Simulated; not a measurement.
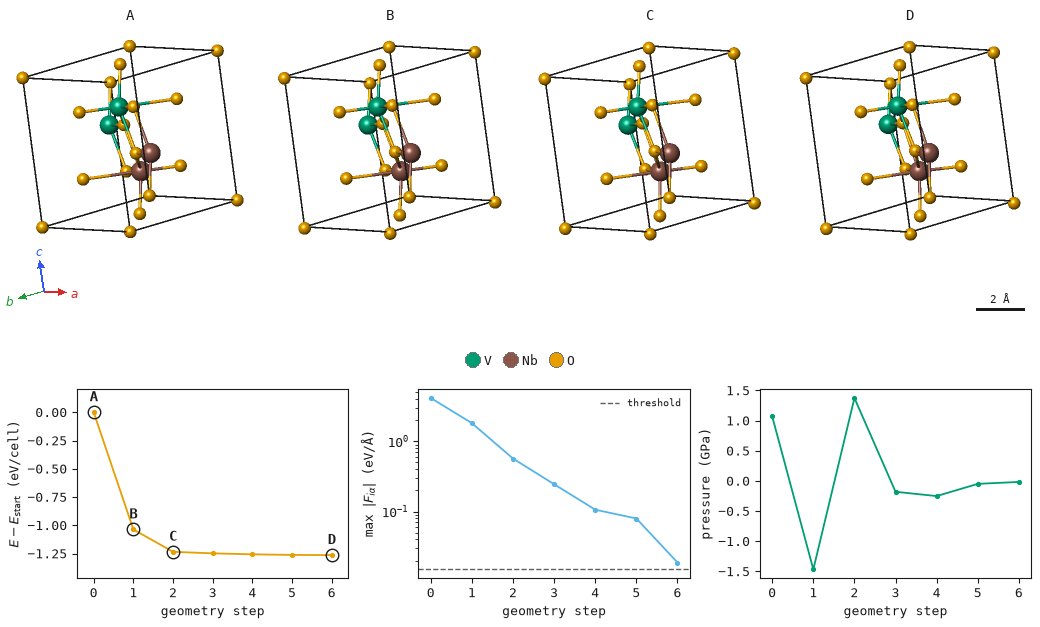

Frames of a relaxation of a crystal of NbVO$_{5}$ (set up in Cm), marked on the history of the run. A ball-and-stick model of the cell of the calculation, seen from a free direction.

Case: 2 of 4 Nb sites taken by V, cell and atoms relaxed.

Method: DFT PBEsol, scalar-relativistic, plane waves, PAW. (plane-wave cutoff 420 eV; k-point mesh 6 × 6 × 6; occupations gaussian; smearing width 0.02 eV; collinear spin; cell and atoms relaxed; force threshold 0.015 eV/Å; at most 60 steps)

> Describe the path.

The run was cut off at its time limit before it had confirmed the relaxation, so the last structure need not be the relaxed one. The energy falls by 1.264 eV per cell of the calculation in 6 geometry steps. The largest force component goes from 4.1 to 0.019 eV/Å. Pressure: 1.07 GPa at the start and −0.02 GPa at the end. The largest moves relative to the cell, 0.10 Å, are those of O atoms. By element the largest moves are O 0.10 Å, Nb 0.05 Å, V 0.04 Å. The drawn cell changes as follows: a = b 5.558 → 5.456 Å (−1.8 %), c 6.355 → 6.406 Å (+0.8 %), β 101.4° → 101.8°, γ 97.1° → 94.6°; the volume changes by −2.4 %. Among the contacts that change: Nb–O 2.474 → 2.235 Å, O–V 1.691 → 1.590 Å, Nb–O 1.828 → 1.924 Å, Nb–O 1.691 → 1.776 Å. Bond angles that change, for instance: O–Nb–O 158.4° → 162.4°, O–Nb–O 100.8° → 97.0°, V–O–Nb 180.0° → 176.2°. The space group stays Cm (No. 8). The program noted that the starting moments weren't kept. From step 0 to 1: O atoms move most (0.10 Å), volume −1.5 %, energy −1.037 eV per cell of the calculation. From step 1 to 2: O atoms move most (0.04 Å), volume −1.1 %, energy −0.198 eV per cell of the calculation. From step 2 to 6: Nb atoms move most (0.04 Å), volume +0.1 %, energy −29.2 meV per cell of the calculation.

Cost: a run of the PBEsol cell relaxation behind this (14 atoms in its input) was stopped at its time limit after 8.4 min of wall time on 2 threads of AMD EPYC 9R45 (Zen 5), with a peak memory of 2.1 GiB. Command: `dft run input.yaml --threads 2 --pin off --max-ram 5120MiB --backend cpu --events-out ev --progress --plain --runs-dir out`. The host was shared, so the time is rough. The program was a development build.
